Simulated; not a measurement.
# Fermi surface of Cu₃Sn (Fm-3m)

The calculation's input:

```yaml
crystal:
  lattice:
    - [0.0, 3.083025, 3.083025]
    - [3.083025, 0.0, 3.083025]
    - [3.083025, 3.083025, 0.0]
  atoms:
    - { symbol: Cu, position: [0.5, 0.5, 0.5] }
    - { symbol: Cu, position: [0.75, 0.75, 0.75] }
    - { symbol: Cu, position: [0.25, 0.25, 0.25] }
    - { symbol: Sn, position: [0.0, 0.0, 0.0] }
basis:
  ecutwfc: 420
kpoints:
  mp_grid: { grid: [12, 12, 12] }
hamiltonian:
  xc: pbe
scf:
  occupations: { method: gaussian, width: 0.05 }
output:
  forces: true
  eigenvalues: true
  eigenstates:
    nscf_kmesh: { grid: [34, 34, 34] }
    top_band: c6
    de_dk: true
    localisation: true
  stress: true
checkpoint:
  write: ck
  compress: false
  write_wavefunctions: false
  write_every: 100000
```

Run with:

```sh
dft run input.yaml --threads 1 --pin off --max-ram 3072MiB --backend cpu --events-out ev --progress --plain --runs-dir out
```

The calculation used DFT PBE, scalar-relativistic, plane waves, PAW; levels and slopes on a dense k mesh at the converged density. No spin polarisation. Mesh 34×34×34, interpolated with the band slopes. Unrelaxed database geometry. The cell comes from a database of computed structures, not from a measurement.

Part 1: The sheets

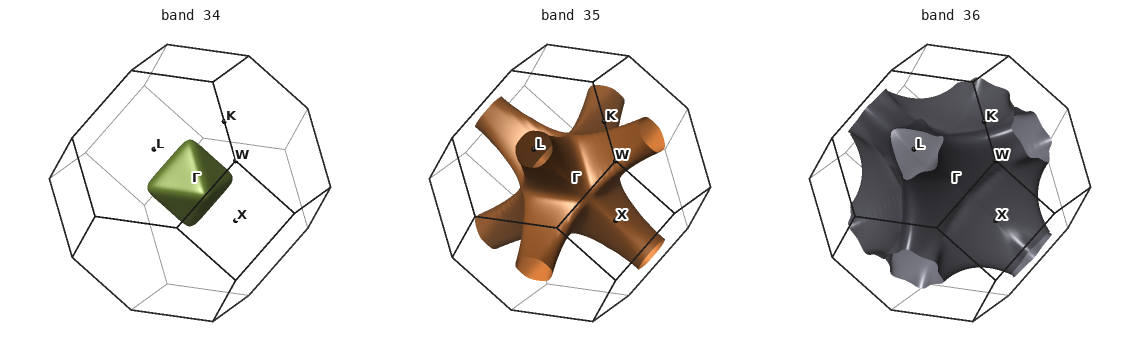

Computed Fermi surface of this crystal. Each panel holds one band. The brighter face of a sheet looks towards empty states.

Question: Summarise the topology of this Fermi surface.

Answer: Three bands cross the Fermi level; this is a three-dimensional metal.

Band 34: one hole pocket centred at Γ (2.3 % of the zone).
Band 35: an open hole network that joins neighbouring zones in all directions (15 % of the zone).
Band 36: an open network that joins neighbouring zones in all directions (the band is filled at X and empty at Γ and L).

Part 2: Cuts and bands

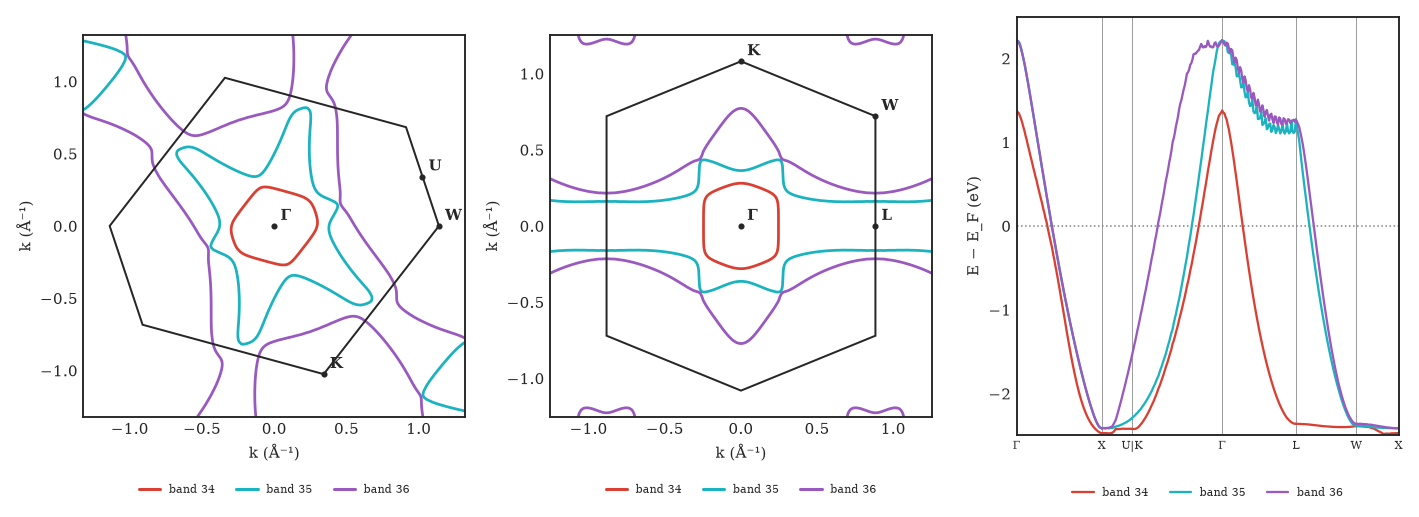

This crystal: cuts through the Fermi surface in the plane through Γ, W and U and the plane through Γ, L and W, and the bands that cross the Fermi level.

Question: Give each band's level at the labelled points, in eV from the Fermi level.

Answer:
| band | Γ | X | L |
| --- | --- | --- | --- |
| band 34 | +1.38 | −2.47 | −2.36 |
| band 35 | +2.22 | −2.42 | +1.27 |
| band 36 | +2.22 | −2.42 | +1.27 |

Negative values are filled states.

Part 3: Quantum oscillations

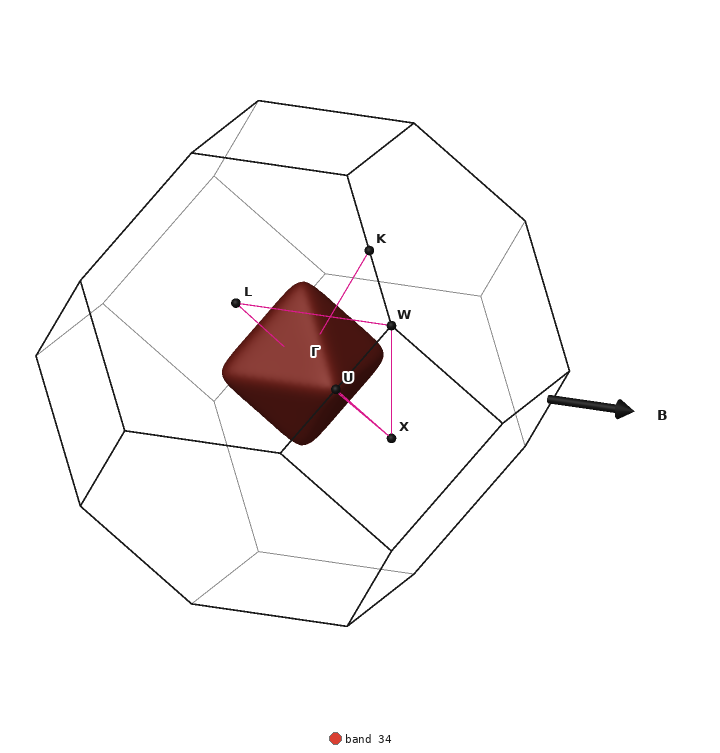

A band of this crystal with a closed pocket at the Fermi level (other bands may have more); the arrow B points along ⟨110⟩. One band is drawn. The brighter face of a sheet looks towards empty states. Conventional cell: a = 6.17 Å, b = 6.17 Å, c = 6.17 Å, α = 90.00°, β = 90.00°, γ = 90.00°.

Question: Estimate the largest cross-section normal to ⟨110⟩, and the quantum-oscillation frequency for a field along ⟨110⟩, of the pocket of band 34 at Γ.

Answer: The hole pocket of band 34 at Γ: about 0.25 Å⁻², so F = ħA/2πe ≈ 2.6 kT; it holds 0.046 holes per cell.

Part 4: Speeds

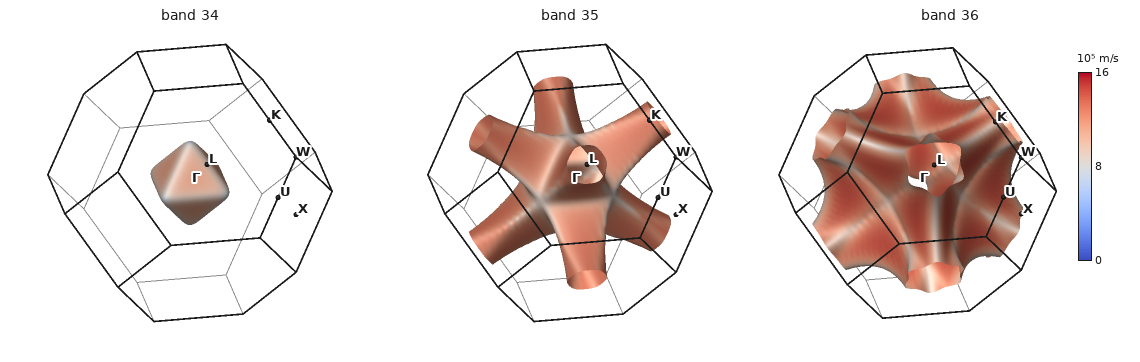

Fermi surface of this crystal, coloured by the Fermi speed.

Question: How fast are the electrons on each sheet?

Answer: Band 34: 8.5 to 11 × 10⁵ m/s over most of the sheet, 9.8 × 10⁵ m/s on average over states. Band 35: 9.1 to 13 × 10⁵ m/s over most of the sheet, 12 × 10⁵ m/s on average over states. Band 36: 8.9 to 14 × 10⁵ m/s over most of the sheet, 12 × 10⁵ m/s on average over states.

Part 5: Weight on the atoms

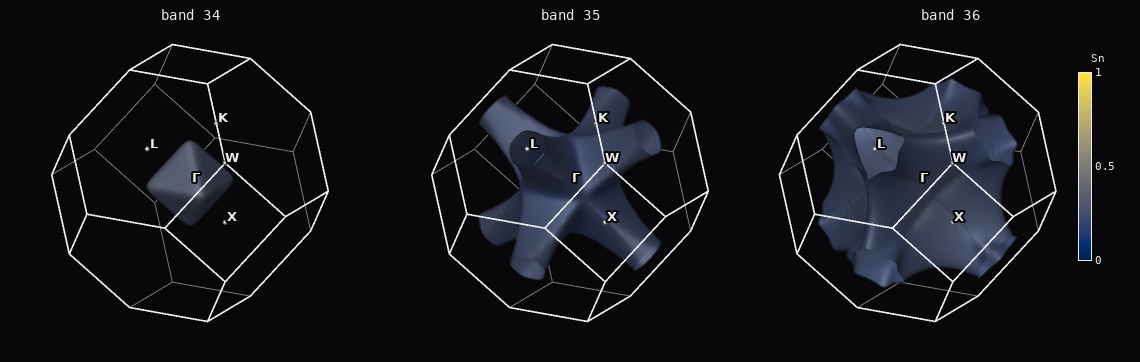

Fermi surface of this crystal, coloured by the weight of the states on Sn (Voronoi cells).

Question: How much Sn character do the sheets have, and what else?

Answer: Band 34: Cu (70 %) and Sn (30 %). Band 35: Cu (76 %) and Sn (24 %). Band 36: Cu (75 %) and Sn (25 %).

Spin-orbit coupling is left out; with Sn it can split, shift or remove sheets. Necks and pockets thinner than about two mesh steps aren't resolved, so separate pockets may in truth be joined.

The run (self-consistency and the dense mesh) took 63 s on 1 thread of Intel(R) Xeon(R) 6975P-C (Granite Rapids), with other jobs on the host, peak memory 1.3 GiB.
